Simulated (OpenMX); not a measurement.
# TiAl$_{3}$: 7 runs along one coordinate

System: TiAl$_{3}$ (I4/mmm, 4 atoms in the cell).
Method: Kohn-Sham DFT of a periodic cell, LDA, OpenMX 2013 LDA set, no spin polarisation (OpenMX 3.8.5).

The 7 runs differ only in the geometry, by an even scaling of the cell at fixed fractional positions. The structure derives from a Materials Project entry.

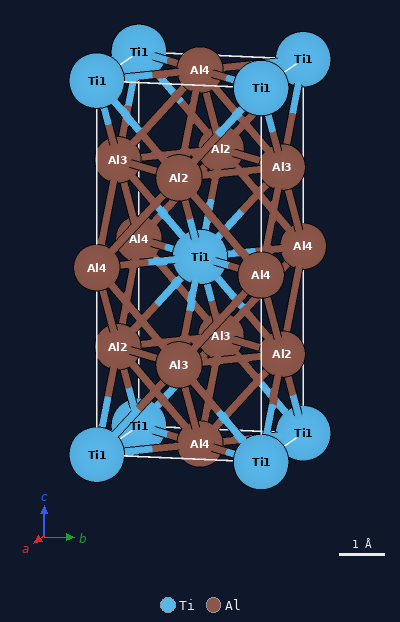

Figure 1. The structure of run 4 (ball-and-stick view of the cell 2 times as large as that of the calculation, set on its symmetry axes, seen slightly off an axis; atoms are numbered from 1 in the order of the input). An atom can appear more than once, as a periodic image.

## Input of run 4
```
System.CurrrentDirectory             ./
System.Name                          TiAl3
DATA.PATH                            ./DFT_DATA13
level.of.stdout                      1
level.of.fileout                     0
Species.Number                       2
<Definition.of.Atomic.Species
  Ti  Ti7.0-s3p2d2           Ti_CA13
  Al  Al7.0-s2p2d1           Al_CA13
Definition.of.Atomic.Species>

Atoms.Number                         4
Atoms.SpeciesAndCoordinates.Unit     FRAC
<Atoms.SpeciesAndCoordinates
    1  Ti    0.0000000000    0.0000000000    0.0000000000   6.000  6.000
    2  Al    0.2500000000    0.7500000000    0.5000000000   1.500  1.500
    3  Al    0.7500000000    0.2500000000    0.5000000000   1.500  1.500
    4  Al    0.5000000000    0.5000000000    0.0000000000   1.500  1.500
Atoms.SpeciesAndCoordinates>

Atoms.UnitVectors.Unit               Ang
<Atoms.UnitVectors
    -1.9111067713    1.9111067713    4.2806687947
     1.9111067713   -1.9111067713    4.2806687947
     1.9111067713    1.9111067713   -4.2806687947
Atoms.UnitVectors>

scf.XcType                           LDA
scf.SpinPolarization                 off
scf.ElectronicTemperature            580.226
scf.energycutoff                     400.0
scf.maxIter                          100
scf.EigenvalueSolver                 band
scf.Kgrid                            11 11 11
scf.Mixing.Type                      rmm-diisk
scf.Init.Mixing.Weight               0.05
scf.Min.Mixing.Weight                0.001
scf.Max.Mixing.Weight                0.3
scf.Mixing.History                   25
scf.Mixing.StartPulay                8
scf.criterion                        1.0e-8
scf.stress.tensor                    on
MD.Type                              nomd
Band.dispersion                      on
Band.Nkpath                          11
<Band.kpath
   13   0.000000  0.000000  0.000000    0.000000  0.000000  0.500000  G X
    4   0.000000  0.000000  0.500000   -0.099659  0.099659  0.500000  X Y
    7  -0.099659  0.099659  0.500000   -0.299830  0.299830  0.299830  Y S
   11  -0.299830  0.299830  0.299830    0.000000  0.000000  0.000000  S G
    8   0.000000  0.000000  0.000000    0.500000  0.500000 -0.500000  G Z
    7   0.500000  0.500000 -0.500000    0.299830  0.700170 -0.299830  Z S1
    4   0.299830  0.700170 -0.299830    0.000000  0.500000  0.000000  S1 N
    9   0.000000  0.500000  0.000000    0.250000  0.250000  0.250000  N P
    5   0.250000  0.250000  0.250000    0.500000  0.500000 -0.099659  P Y1
   10   0.500000  0.500000 -0.099659    0.500000  0.500000 -0.500000  Y1 Z
    4   0.000000  0.000000  0.500000    0.250000  0.250000  0.250000  X P
Band.kpath>
```

Command:
```bash
openmx TiAl3.dat -nt 1 > TiAl3.std
```

Lattice vectors (Å) and fractional positions of run 4:
```
  -1.911107    1.911107    4.280669
   1.911107   -1.911107    4.280669
   1.911107    1.911107   -4.280669
Ti  0.000000  0.000000  0.000000
Al  0.250000  0.750000  0.500000
Al  0.750000  0.250000  0.500000
Al  0.500000  0.500000  0.000000
```

Run 3 has the same physical settings and fractional positions; its lattice vectors (Å) are:
```
  -1.898280    1.898280    4.251939
   1.898280   -1.898280    4.251939
   1.898280    1.898280   -4.251939
```

## Results, with one run withheld

| run | volume per atom (Å³) | free energy per atom, from the lowest run given (meV) |
| --- | --- | --- |
| 1 | 14.696 | 3.16 |
| 2 | 15.009 | 0.00 |
| 3 | 15.322 | ? |
| 4 | 15.634 | 7.70 |
| 5 | 15.947 | 17.59 |
| 6 | 16.260 | 30.99 |
| 7 | 16.572 | 47.58 |

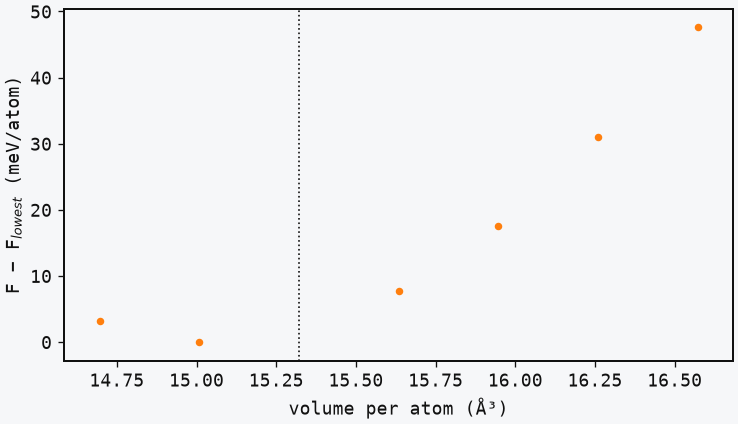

Figure 2. Free energy per atom of the runs given; the dotted line marks run 3.

Fit the runs given and predict run 3.

A cubic polynomial in V^(−2/3) (the Birch–Murnaghan form), fitted to the 6 runs given, misses them by at most 0.03 meV per atom. With x = V^(−2/3) − 0.15974 Å⁻², it reads F = 8.4433 − 3938.4 x + 4.5785e+05 x² + 14195 x³ (meV per atom). At run 3 it gives 1.69 meV per atom, and the run itself gives 1.70. The fit has its minimum at 15.051 Å³ per atom, where V d²F/dV² gives 117 GPa. Cell shape and fractional positions are held, so this is the stiffness under even scaling; the relaxed bulk modulus wasn't computed.

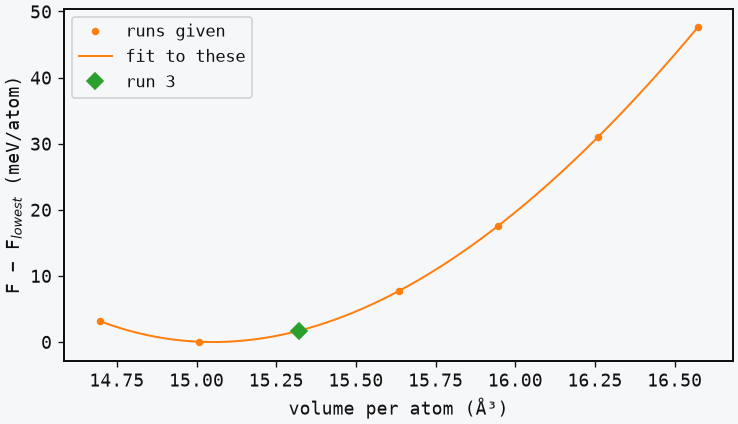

Figure 3. The fit and the withheld run.

## Some lines of the output (run 3)
```
[...]
  Cell_Volume =    413.584356569885 (Bohr^3)
        Total energy (Hartree) at MD = 1
   kloop=0
   kloop=1
   kloop=665
```

Notes: With a small basis of atomic orbitals these values can differ much from converged plane-wave results.

Wall-clock times with 4 atoms in the input: LDA single point (6 runs), 5.5 to 6.5 min each; LDA band structure, 7.8 min. They ran on one thread of Intel Xeon Platinum 8259CL (Skylake/Cascade Lake). This isn't a like-for-like benchmark. The hosts were shared, so the times are rough.
